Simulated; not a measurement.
Input of the run:

```
crystal:
  lattice:
    - [0.0, 3.1021527057, 3.1021527057]
    - [3.1021527057, 0.0, 3.1021527057]
    - [3.1021527057, 3.1021527057, 0.0]
  atoms:
    - { symbol: "Y", position: [0.5, 0.5, 0.5] }
    - { symbol: Sb, position: [0.0, 0.0, 0.0] }
basis:
  ecutwfc: 420
kpoints:
  mp_grid: { grid: [12, 12, 12] }
  band_path:
    path:
      - [[0.0, 0.0, 0.0], [0.5, 0.0, 0.5], [0.625, 0.25, 0.625]]
      - [[0.375, 0.375, 0.75], [0.0, 0.0, 0.0], [0.5, 0.5, 0.5], [0.5, 0.25, 0.75], [0.5, 0.0, 0.5]]
    npoints: 14
hamiltonian:
  xc: pbe
scf:
  occupations: { method: gaussian, width: 0.1 }
  n_extra_bands: 6
output:
  forces: true
  stress: true
  eigenvalues: true
  populations: true
  dos: { projected: true, de: 0.02, nscf_kmesh: { grid: [18, 18, 18] } }
  bader: true
  write_density: true
  write_potential: true
  elf: true
  volumetric_format: npy
```

Run as:
```bash
dft run input.yaml --threads 1 --pin off --max-ram 2560MiB --backend cpu --events-out ev --progress --plain --runs-dir out
```

What does the calculation give for the electronic structure? The path is Γ–X–U|K–Γ–L–W–X.

A metal: 4 bands cross the Fermi level along this path. Bands cross the Fermi level on Γ–X, X–U, K–Γ, Γ–L and W–X, and not on L–W. At W the nearest levels lie 2.27 eV below and 2.28 eV above the Fermi level. The density of states at the Fermi level is about 0.28 per eV and cell (mean within 0.25 eV), or 0.14 per atom.

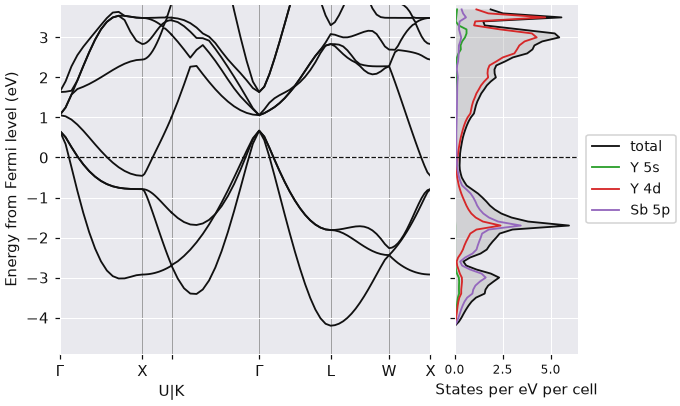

Band structure and density of states. Energies are counted from the Fermi level. The partial curves are projected on Löwdin-orthogonalised atomic shells.

Time and hardware: a run of the PBE single point behind this (2 atoms in its input) took 21 s of wall time on one thread of Arm Neoverse V1, with a peak memory of 0.39 GiB. The host was shared, and the program was a development build.
